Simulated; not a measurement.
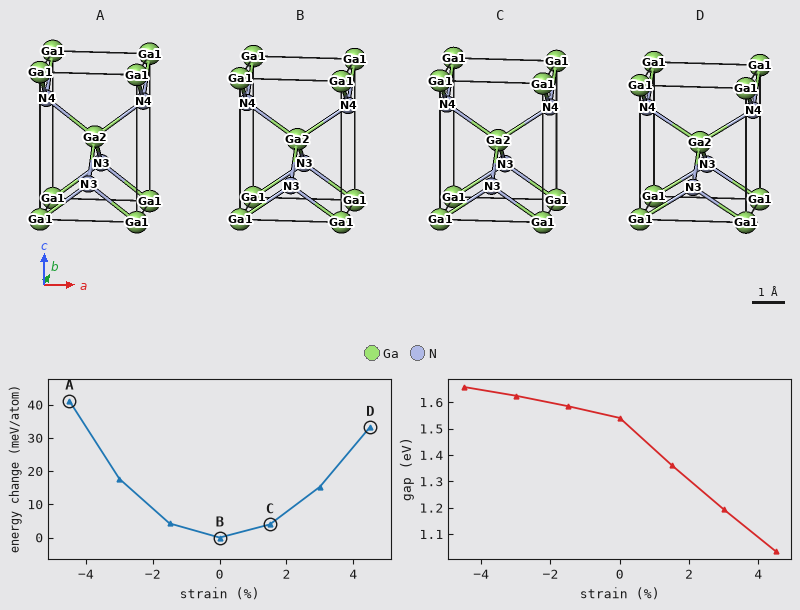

Members of a series of calculations on crystalline GaN (set up in F-43m), marked on the first curve. Style: ball-and-stick. Shown: the cell of the calculation, from a free direction.

These are results of DFT PBE, scalar-relativistic, plane waves, PAW, not measurements. Settings: plane-wave cutoff 420 eV; k-point mesh 8 × 8 × 6; occupations gaussian; smearing width 0.02 eV; no spin polarisation.

Which kind of strain is it, and how does the structure respond?

Answer. Biaxial strain in the a–b plane, c and atoms relaxed. A (strain −4.5 %): energy change 41.3 meV/atom, volume 11.20 Å³ per atom, gap 1.66 eV. B (strain 0.0 %): energy change 0.0 meV/atom, volume 11.76 Å³ per atom, gap 1.54 eV. C (strain 1.5 %): energy change 4.0 meV/atom, volume 11.93 Å³ per atom, gap 1.36 eV. D (strain 4.5 %): energy change 33.3 meV/atom, volume 12.21 Å³ per atom, gap 1.04 eV. The rest compares A with D. Cell: a = b 3.072 → 3.361 Å (+9.4 %), c 4.749 → 4.325 Å (−8.9 %). Volume +9.0 %. Near-neighbour distances before and after: Ga–N 1.941 → 1.998 Å.

Wall time of the runs with 4 atoms in the input, where recorded: PBE single point, 1.4 s; PBE cell relaxation (6 runs), 9.8 to 13 s each. They ran on one thread of AMD EPYC 9R45 (Zen 5). Each time covers all that its run computed. The hosts were shared with other jobs. The program was a development build.
